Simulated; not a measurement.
System: SrAlGe, space group P-6m2 (No. 187).

Starting cell:
```xyz
3
Lattice="4.2965 0.0000 0.0000 -2.1483 3.7209 0.0000 0.0000 0.0000 4.7790" Properties=species:S:1:pos:R:3 pbc="T T T"
Sr    0.0000    0.0000    0.0000
Al    2.1483    1.2403    2.3895
Ge    0.0000    2.4806    2.3895
```

Calculation: energy, stress and cell of a relaxed crystal along a series of strains, atoms and what the cell freedom names relaxed within the symmetry; stress is positive in compression; plane waves with PAW datasets, Γ-centred k mesh; energies extrapolated to zero smearing. Level: r2SCAN, no spin polarisation.

```csv
setting,value
wave cutoff,500 eV
k mesh,12×12×10
occupations,Gaussian
smearing width,0.1 eV
strain kind,uniaxial along c
cell freedom,"lengths a and b free, angles held"
```

Predict the energy change, stress zz, volume change and c/a against strain. The strain takes the values −4, −2, 0, 2 %.

The energy rises on both sides of the starting structure, which is therefore the lowest of these points. The energy change is 8.43 meV/atom at strain −4 % and 2.05 meV/atom at 2 %; the lowest computed point is at strain 0 % (0.00 meV/atom), and no other minimum shows. The stress zz falls from 2.80 GPa at strain −4 % to −1.29 GPa at 2 %, and changes sign near 0 %. The volume change rises from −2.98 % at strain −4 % to 1.54 % at 2 %.

| strain (%) | energy change (meV/atom) | stress zz (GPa) | volume change (%) | c/a |
| --- | --- | --- | --- | --- |
| −4 | 8.43 | 2.80 | −2.98 | 1.0622 |
| −2 | 1.94 | 1.29 | −1.44 | 1.0870 |
| 0 | 0.00 | −0.03 | 0.00 | 1.1123 |
| 2 | 2.05 | −1.29 | 1.54 | 1.1371 |

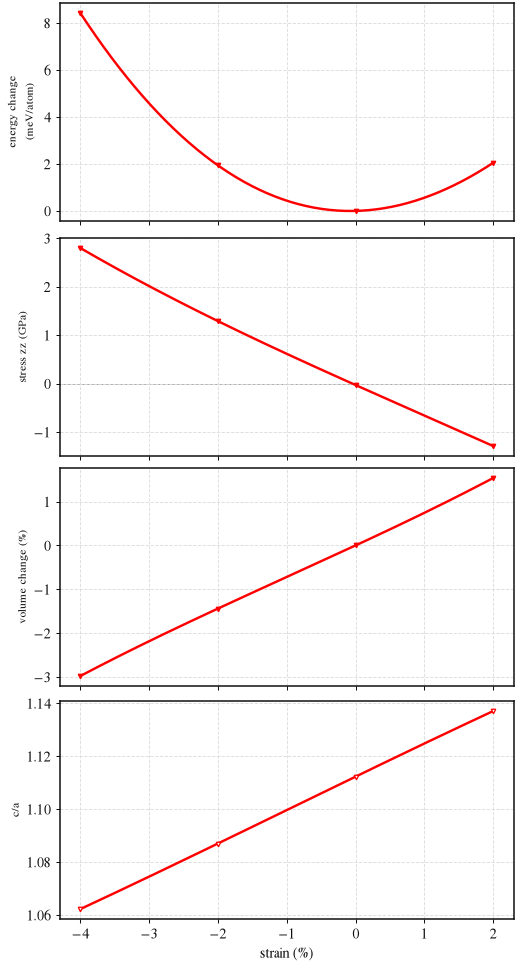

Wall time of the runs with 3 atoms in the input: r2SCAN single point, 44 s; r2SCAN cell relaxation (3 runs), 2 to 2.6 min each. They ran on one thread (processor not recorded). The times give a sense of scale, and aren't a controlled comparison. The program was a development build.
